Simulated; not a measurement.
System: W (slab).

```yaml
crystal:
  lattice:
    - [5.51409, 0.00000, 0.00000]
    - [-1.83803, 5.19873, 0.00000]
    - [0.00000, 0.00000, 25.66223]
  atoms:
    - { symbol: W, position: [0.25000, 0.25000, 0.31174] }
    - { symbol: W, position: [0.25000, 0.75000, 0.31174] }
    - { symbol: W, position: [0.75000, 0.25000, 0.31174] }
    - { symbol: W, position: [0.75000, 0.75000, 0.31174] }
    - { symbol: W, position: [0.50000, 0.50000, 0.39668] }
    - { symbol: W, position: [0.50000, 0.00000, 0.39668] }
    - { symbol: W, position: [0.00000, 0.50001, 0.39668] }
    - { symbol: W, position: [0.00000, 0.99999, 0.39668] }
    - { symbol: W, position: [0.74998, 0.75003, 0.48161] }
    - { symbol: W, position: [0.75001, 0.24999, 0.48161] }
    - { symbol: W, position: [0.25002, 0.74997, 0.48161] }
    - { symbol: W, position: [0.24999, 0.25001, 0.48161] }
```

All numbers below come from an electronic-structure code, DFT PBE, scalar-relativistic, plane waves, PAW.

What will maps of the valence pseudo-density show?

W–W (2.76 Å): ρ at the midpoint is about 0.42 e/Å³.

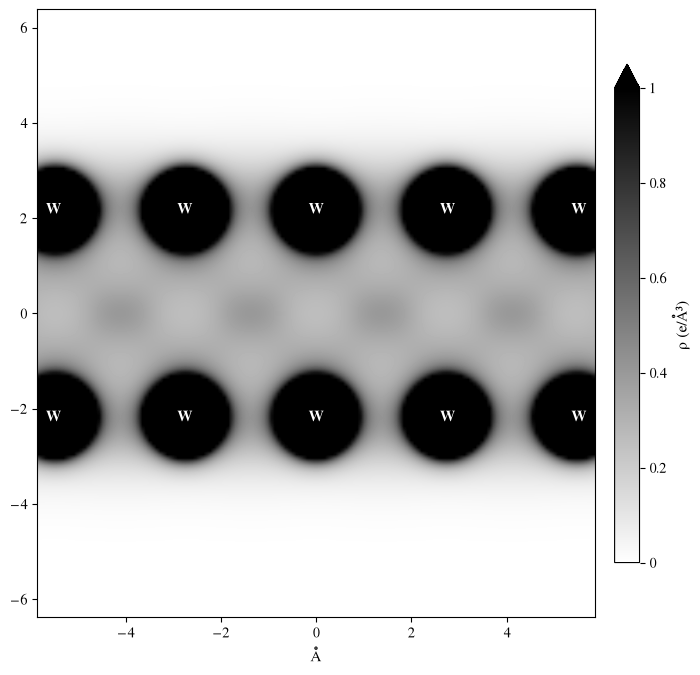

Computed valence pseudo-density on the (010) plane of the calculation cell, a cut from vacuum to vacuum. 

The density is the valence pseudo-density of a PAW calculation; it isn't the true density close to the nuclei.

Time and hardware: the PBE single point behind this (12 atoms in its input) took 20 s on 4 threads of Arm Neoverse V2, with a peak memory of 1.7 GiB. Command: `dft run input.yaml --threads 4 --pin off --max-ram 10240MiB --backend cpu --events-out ev --progress --plain --runs-dir out`. The host was shared with other jobs. The program was a development build.
